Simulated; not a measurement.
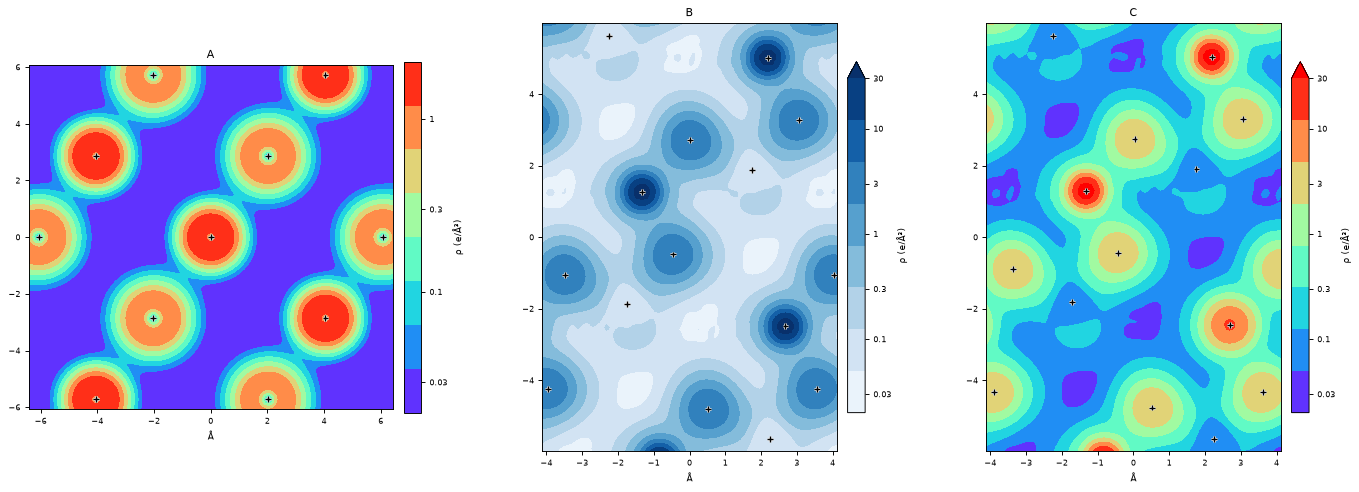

The valence electron density of 3 systems, each on a plane through atoms (crosses mark nuclei in the plane).

Level of theory: DFT PBE, scalar-relativistic, plane waves, PAW.

System 1: Al₉InGa₈N₁₈ (cell with a defect), the (011̄) plane of the calculation cell. 

System 2: AlGaN₂, the (101̄) plane of the calculation cell. Space group P3m1; a structure from a database of computed crystals, not necessarily the ambient phase.

```xyz
36
Lattice="0.0000 5.4944 -5.1428 4.7583 -2.7472 -5.1428 -4.7583 -2.7472 -5.1428" Properties=species:S:1:pos:R:3 pbc="T T T"
Al    0.0000    0.0000   -0.0035
Al    3.1722    0.0000   -5.1464
Al   -1.5861   -2.7473   -5.1464
Al    1.5861    2.7472   -5.1464
Al   -3.1722    0.0000   -5.1464
Al    1.5861   -2.7473   -5.1464
Al    0.0000    0.0000  -10.2892
Al    0.0000    0.0000   -5.1464
Al   -1.5861    2.7472   -5.1464
Ga    0.0000    3.6629   -7.7282
Ga    3.1722   -1.8315   -7.7282
Ga   -1.5861    0.9157  -12.8709
Ga    1.5861    0.9157   -7.7282
Ga   -3.1722   -1.8315   -7.7282
Ga    1.5861    0.9157  -12.8709
Ga    0.0000   -1.8315  -12.8709
Ga    0.0000   -1.8315   -7.7282
Ga   -1.5861    0.9157   -7.7282
N     0.0000   -1.8315   -4.5685
N    -1.5861    0.9157   -4.5685
N     3.1722   -1.8315   -4.5685
N     1.5861    0.9158   -9.7113
N     1.5861    0.9157   -4.5685
N    -3.1722   -1.8315   -4.5685
N     0.0000    3.6630   -4.5685
N     0.0000   -1.8315   -9.7113
N    -1.5861    0.9158   -9.7113
N     0.0000    0.0000   -1.9122
N     3.1722    0.0000   -7.0550
N    -1.5861   -2.7473   -7.0550
N     1.5861    2.7472   -7.0550
N    -3.1722    0.0000   -7.0550
N     1.5861   -2.7473   -7.0550
N     0.0000    0.0000  -12.1978
N     0.0000    0.0000   -7.0551
N    -1.5861    2.7472   -7.0550
```

System 3: RbBr, the (100) plane of the calculation cell. Space group Fm-3m; a structure from a database of computed crystals, not necessarily the ambient phase.

```
CELL_PARAMETERS angstrom
-7.01287 7.01287 -7.01287
-7.01287 -7.01287 7.01287
7.01287 7.01287 7.01287
ATOMIC_POSITIONS crystal
Rb 0.25000 0.25000 0.50000
Rb 0.00000 0.50000 0.50000
Rb 0.00000 0.25000 0.75000
Rb 0.75000 0.75000 0.50000
Rb 0.75000 0.50000 0.75000
Rb 0.75000 0.25000 0.00000
Rb 0.50000 0.00000 0.50000
Rb 0.50000 0.75000 0.75000
Rb 0.50000 0.50000 0.00000
Rb 0.50000 0.25000 0.25000
Rb 0.25000 0.00000 0.75000
Rb 0.25000 0.75000 0.00000
Rb 0.25000 0.50000 0.25000
Rb 0.00000 0.00000 0.00000
Rb 0.00000 0.75000 0.25000
Rb 0.75000 0.00000 0.25000
Br 0.00000 0.00000 0.50000
Br 0.75000 0.25000 0.50000
Br 0.75000 0.00000 0.75000
Br 0.50000 0.50000 0.50000
Br 0.50000 0.25000 0.75000
Br 0.50000 0.00000 0.00000
Br 0.25000 0.75000 0.50000
Br 0.25000 0.50000 0.75000
Br 0.25000 0.25000 0.00000
Br 0.25000 0.00000 0.25000
Br 0.00000 0.75000 0.75000
Br 0.00000 0.50000 0.00000
Br 0.00000 0.25000 0.25000
Br 0.75000 0.75000 0.00000
Br 0.75000 0.50000 0.25000
Br 0.50000 0.75000 0.25000
```

Question: Match each panel to its system.

Answer: Panel A is system 3, RbBr: the plane holds Rb and Br. Rb–Br (3.51 Å): ρ is about 0.07 e/Å³ halfway. Panel B is system 2, AlGaN₂: the plane holds Al, Ga and N. Al–N (1.92 Å): ρ is about 0.66 e/Å³ halfway. Panel C is system 1, Al₉InGa₈N₁₈: the plane holds Al, In, Ga and N. Al–N (1.88 Å): the density is about 0.7 e/Å³ at the midpoint.

Wall time of the runs: PBE single point (2 runs, 32 to 36 atoms), 8.2 to 10 s each; PBE relaxation (36 atoms), 31 s. They ran on 4 threads of Arm Neoverse V1 or Arm Neoverse V2. Launch command: `dft run input.yaml --threads 4 --pin off --max-ram 6144MiB --backend cpu --events-out ev --progress --plain --runs-dir out`. The times give a sense of scale, and aren't a controlled comparison. The hosts were shared with other jobs. The program was a development build.
